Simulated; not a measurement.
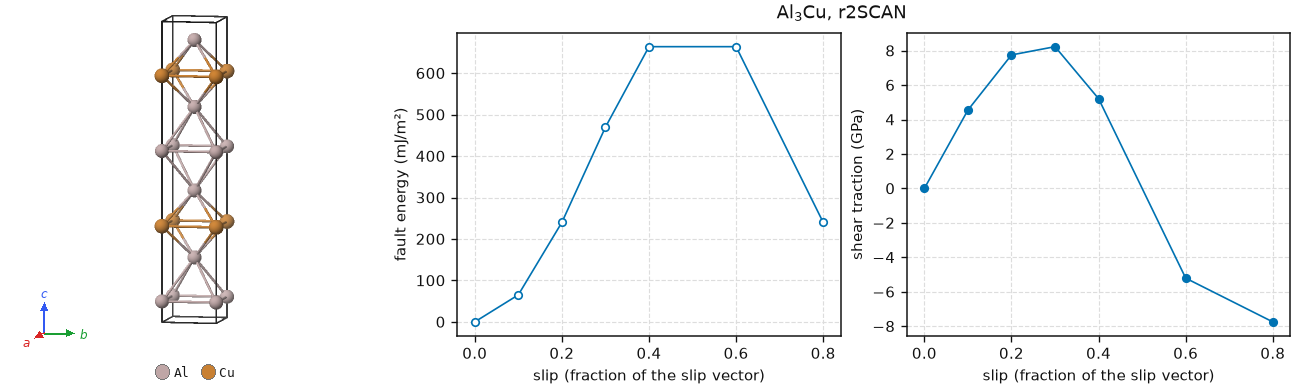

The plot gives the computed fault energy and shear traction against slip for Al₃Cu, space group P4/mmm (No. 123). The cell is drawn beside the plot.

Starting cell:
```xyz
8
Lattice="-2.7738 0.0000 0.0000 0.0000 -2.7738 0.0000 0.0000 0.0000 15.1837" Properties=species:S:1:pos:R:3 pbc="T T T"
Al    0.0000   -2.7738    1.0530
Al    0.0000   -2.7738    8.6449
Al   -1.3869   -1.3869   14.1311
Al   -1.3869   -1.3869    6.5392
Al   -1.3869   -1.3869    3.1586
Al   -1.3869   -1.3869   10.7505
Cu   -2.7738    0.0000   12.4408
Cu   -2.7738    0.0000    4.8489
```

Method: rigid slide of a crystal across a plane by tilting cell vector c, one fault a cell, unrelaxed, by plane-wave density functional theory with PAW datasets, free energies less that of the undisturbed cell; scalar-relativistic. Level: r2SCAN, no spin polarisation.

- wave cutoff: 500 eV
- k mesh: 17×17×3
- occupations: Gaussian
- smearing width: 0.15 eV
- k shift: (0, 0, 0) (mesh steps)
- start: relaxed
- height of the cut: 0 (fraction of cell vector c)
- slip vector: (1, 0) (multiples of cell vectors a and b)

The points at slip 0.6 and 0.8 follow from computed ones by symmetry.

### How high is the barrier to slip, and is there a metastable fault?

The highest fault energy among the points, a lower bound to the barrier to rigid slip along this vector, is 664 mJ/m² at slip 0.4; no local minimum, hence no metastable fault, shows among the points.

### What does the shear traction do across the range?

It goes from 0.00 GPa at slip 0.0 to −7.75 GPa at 0.8, not monotonically, with a high of 8.23 GPa at 0.3.

The computed values:

| slip (fraction of the slip vector) | fault energy (mJ/m²) | shear traction (GPa) |
| --- | --- | --- |
| 0.0 | 0.0 | 0.00 |
| 0.1 | 65.2 | 4.55 |
| 0.2 | 240.0 | 7.75 |
| 0.3 | 469.6 | 8.23 |
| 0.4 | 663.9 | 5.21 |
| 0.6 | 663.9 | −5.21 |
| 0.8 | 240.0 | −7.75 |

Run times: 5 of the runs behind this (r2SCAN single point; inputs of 8 atoms) needed 22 s to 1.7 min of wall time each (median 72 s), on 2 threads of virtual AMD Turin (Zen 5). Launch command: `dft run input.yaml --threads 2 --pin off --max-ram 5120MiB --backend cpu --events-out ev --progress --plain --runs-dir out`. The hosts were shared, so the times are rough. The program was a development build.
